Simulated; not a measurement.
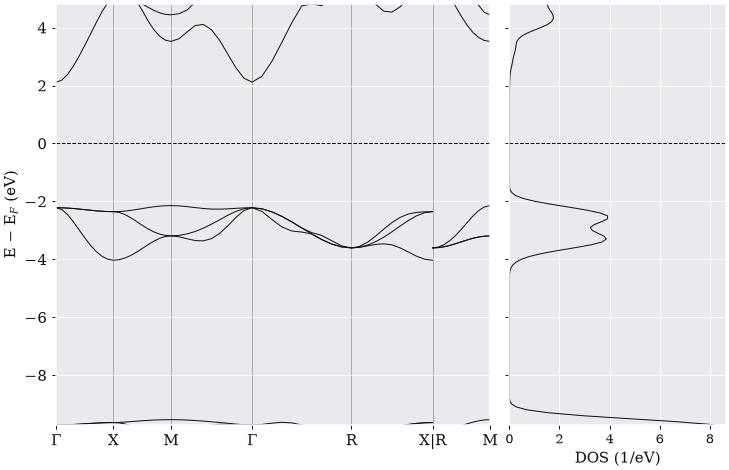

Band structure and density of states. Energies are counted from the Fermi level. The DOS curve is built from the levels of the k mesh with Gaussians 0.55 eV wide, which also blur the band edges; ripples of that width can come from the mesh.

### Which of these calculations gave it?
A. AlB2-type MgB₂, space group P6/mmm (No. 191), 3 atoms in the cell (a = 3.085 Å, c = 3.523 Å (hexagonal axes)); PBEsol
B. NH₄Br, space group P-43m, 6 atoms in the cell, relaxed with r2SCAN+rVV10 (cubic a = 3.986 Å); PBE
C. bcc K, space group Im-3m (No. 229), 1 atom in the primitive cell (cubic a = 5.395 Å); PBE

B. The material is gapped. The gap along this path is 4.26 eV and indirect, from the valence-band top at M to the conduction-band bottom at Γ; the smallest direct gap is 4.33 eV, at Γ. At Γ the top valence band lies only 0.07 eV lower. The top valence level at M is a single band, not degenerate (spin aside). The direct gaps are 5.67 eV at M and 4.33 eV at Γ. A simple cubic lattice: the path Γ–X–M–Γ–R–X|R–M runs through the special points of its Brillouin zone.

Method: PBE, built-in PAW set, no spin polarisation, no spin-orbit coupling, 6×6×6 k mesh, 420 eV cutoff, Fermi-Dirac smearing of 0.02 eV.

Spin-orbit coupling is left out, which matters for Br. LDA, GGA and most meta-GGA functionals understate gaps.

Wall-clock times: PBE band structure (2 runs), 1.3 to 1.5 s each; PBEsol band structure (3 atoms), 4 s. They ran on 2 threads of various AMD EPYC and Arm Neoverse processors. Launch command of the longest: `dft run input.yaml --threads 2 --pin off --max-ram 8192MiB --backend cpu --events-out ev --progress --plain --runs-dir out`. This isn't a like-for-like benchmark. The hosts were shared, so the times are rough. The program was a development build.
